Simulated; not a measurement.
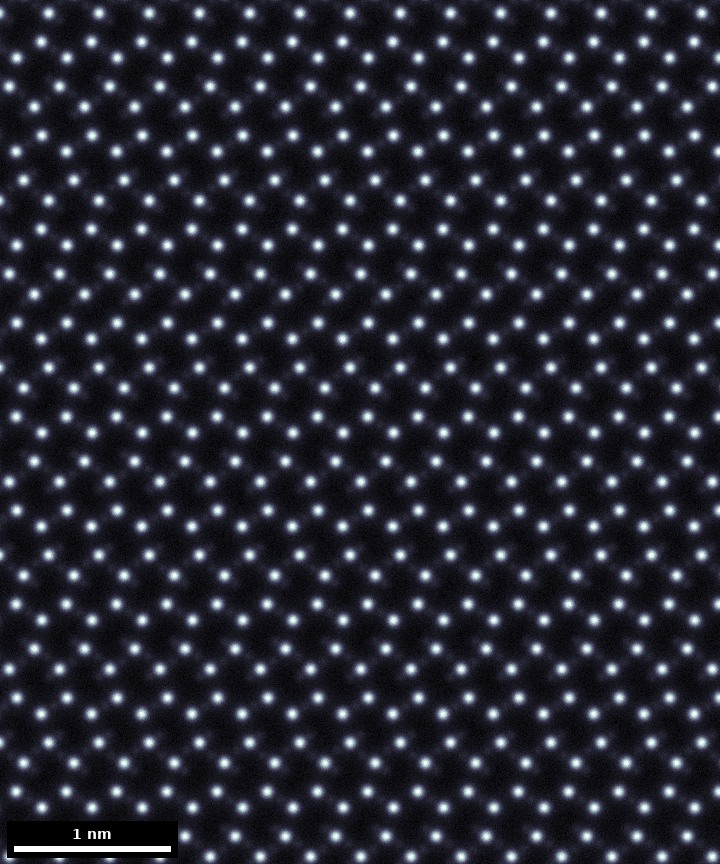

Z-contrast image of Y₄C₅ (Pbam, No. 55) along [101]. Simulation: incoherent imaging, intensity Z^1.7 per atom, probe width 0.50 Å, thin sample. The probe carries 25 % of its weight in a tail 2.5 times as wide. The display is stretched by a gamma of 0.65; percentages refer to the linear signal. Shot noise was added.

One planar defect was built into the perfect crystal by geometry alone, without relaxation. Host structure: the geometry relaxed with the program, DFT PBE, scalar-relativistic, plane waves, PAW.

> Find the planar defect and say what kind it is.

A planar fault (a stacking fault or antiphase boundary) runs horizontally about 20 Å below the top edge. The part above it is shifted along the boundary by 1/2 of the 3.21 Å repeat of the rows (1.6 Å to the right, the same as to the left); both parts keep the same orientation.

Timing: the PBE cell relaxation behind this (18 atoms in its input) needed 13 min of wall time on one thread of Arm Neoverse V1, with a peak memory of 1.3 GiB. The host was shared, so the time is rough. The program was a development build.
